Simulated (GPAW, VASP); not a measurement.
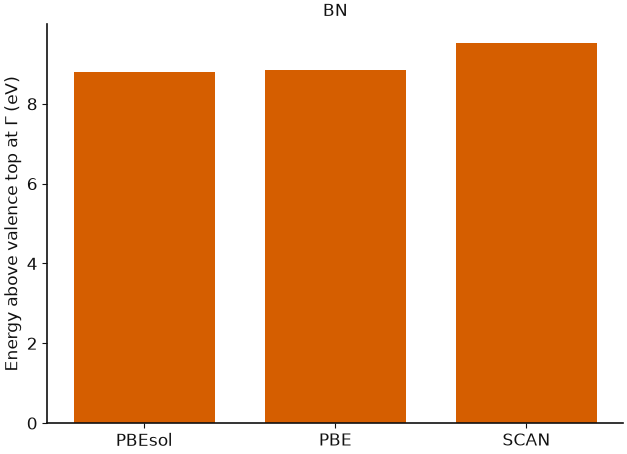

Lowest conduction level at Γ, counted from the valence-band top at Γ, by several methods on one cell of zincblende BN, space group F-43m (No. 216), 2 atoms in the primitive cell, relaxed; cubic a = 3.606 Å. All runs are without spin-orbit coupling and carry no moments. The smallest gap lies off these points.

```
method  program  Γ (eV)
PBEsol     VASP    8.79
   PBE     VASP    8.85
  SCAN     VASP    9.52
```

Question: Estimate the r2SCAN values. It was run as: r2SCAN, GPAW PAW data sets (gpaw-data 1.2.1), 13×13×13 k mesh, 800 eV cutoff, Fermi-Dirac smearing of 0.05 eV (GPAW).

Answer: A meta-GGA of this kind opens the gap over the LDA and GGA values shown, the highest of which is 8.85 eV (PBE) at Γ. r2SCAN gives 9.59 eV at Γ, which is +0.74 eV from PBE at Γ.

Question: How do the methods rank at Γ?

Answer: From low to high: PBEsol 8.79, PBE 8.85, SCAN 9.52, r2SCAN 9.59 eV. Too close to rank are SCAN against r2SCAN (different programs, potentials and cutoffs).

Settings. PBEsol: VASP PAW PBE potentials, release 64 (N, B), 13×13×13 k mesh, 600 eV cutoff, Fermi-Dirac smearing of 0.05 eV (VASP 6.6.1). PBE: PBE with D3(BJ) dispersion, VASP PAW PBE potentials, release 64 (N, B), 13×13×13 k mesh, 600 eV cutoff, Fermi-Dirac smearing of 0.05 eV (VASP 6.6.1). SCAN: VASP PAW PBE potentials, release 64 (N, B), 13×13×13 k mesh, 600 eV cutoff, Fermi-Dirac smearing of 0.05 eV (VASP 6.6.1).

These are four of the 5 methods that were run on this cell. The runs come from different programs, which adds differences of its own. LDA, GGA and most meta-GGA functionals understate gaps. The usual form of BN is layered hexagonal. PBEsol, SCAN and r2SCAN: the PAW data sets were made with another functional. r2SCAN: the grids may change between steps. Over all k points computed the smallest gap is 4.36 eV in PBEsol, 4.54 eV in PBE, 5.05 eV in SCAN and 5.09 eV in r2SCAN, from the valence top at Γ to the conduction bottom at (0.462, 0.462, 0) in reduced coordinates, and a mesh with an odd division can miss a smaller one.

Wall times: r2SCAN cell relaxation in GPAW, 2.3 min on one thread. They ran on various AMD EPYC, Arm Neoverse and Intel Xeon processors. The hosts were shared, so the times are rough.
